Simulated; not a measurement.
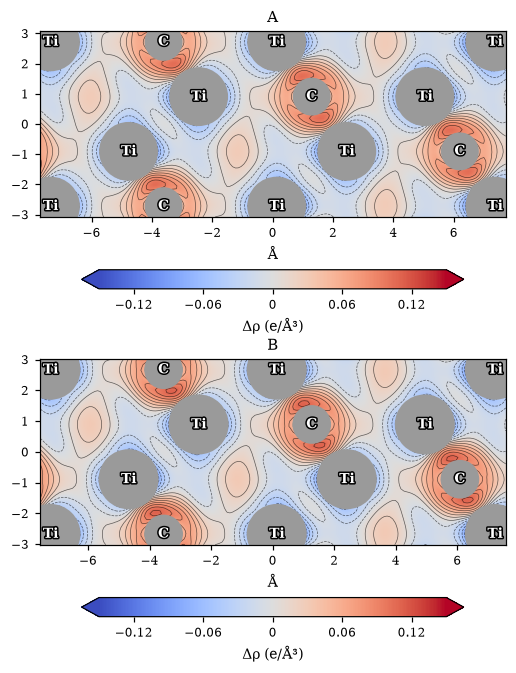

Ti2C: deformation density on the (110) plane of the conventional cell at two volumes, with the same fractional coordinates and one colour scale. Grey discs cover the cores. Panel A has 106 % of the volume of panel B.

Space group R-3m. The cell comes from a database of computed structures, not from a measurement.

Method: DFT PBE, scalar-relativistic, plane waves, PAW.

**What changes between the database cell and the scaled one?**

The pressure is 0.5 GPa in B and −9.1 GPa in A.
- Bader charges in B: Ti +1.04 and C −2.08 e; in A: Ti +1.05 and C −2.09 e.
- The rearranged charge is 0.21 e an atom in B and 0.20 e in A.
- The scaled cell isn't relaxed: forces reach 0.6 eV/Å.

Time and hardware: of two timed runs behind this (inputs of 3 atoms), the shorter took 21 s of wall time and the longer 22 s, on one thread of Intel Xeon 6975P-C (Granite Rapids). The hosts were shared, and the program was a development build.
